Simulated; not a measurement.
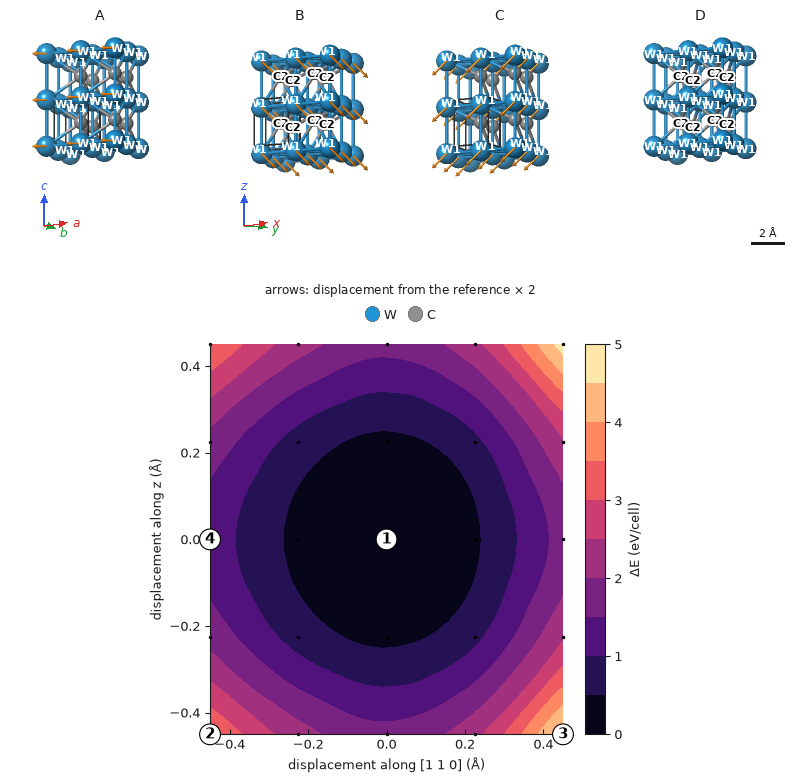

A scan of solid WC (P-6m2): W1 (one in each cell of 2 atoms) is moved over the plane of the Cartesian directions [1 1 0] and z, all else fixed. The map is interpolated between the computed points (dots). The frames are shuffled; each belongs to one numbered point. The picture is a ball-and-stick view of the cell of the calculation, repeated 2 × 2 × 2 with one cell outlined, seen nearly along the normal of the scanned plane. Orange arrows: displacements from the reference.

Level of theory: DFT PBE, scalar-relativistic, plane waves, PAW. Set-up: plane-wave cutoff 420 eV; k-point mesh 18 × 18 × 16; occupations gaussian; smearing width 0.15 eV; no spin polarisation. Energies (free energies at the smearing named) are counted from the cell as listed in its source, which wasn't relaxed.

Which frame belongs to which numbered point?

Answer. Point 1 is frame D, at (0.000, 0.000) and 0.00 eV/cell; 2 is frame C, at (−0.450, −0.450) and 3.50 eV/cell; 3 is frame B, at (0.450, −0.450) and 4.74 eV/cell; 4 is frame A, at (−0.450, 0.000) and 1.27 eV/cell. In pairs of (displacement along [1 1 0] (Å); displacement along z (Å)): the lowest computed point lies at (0.000, 0.000) (0.00 eV/cell), the highest at (0.450, −0.450), (0.450, 0.450) (4.74 eV/cell).  Over the ranges scanned the energy rises by about as much along both axes.

Run times: 15 of the runs behind this (PBE single point; inputs of 2 atoms) needed 7.5 to 65 s of wall time each (median 39 s), on one thread of Arm Neoverse V1 or Intel Xeon Platinum 8488C (Sapphire Rapids). Launch command: `dft run input.yaml --threads 1 --pin off --max-ram 2560MiB --backend cpu --events-out ev --progress --plain --runs-dir out`. The hosts were shared with other jobs. The program was a development build.
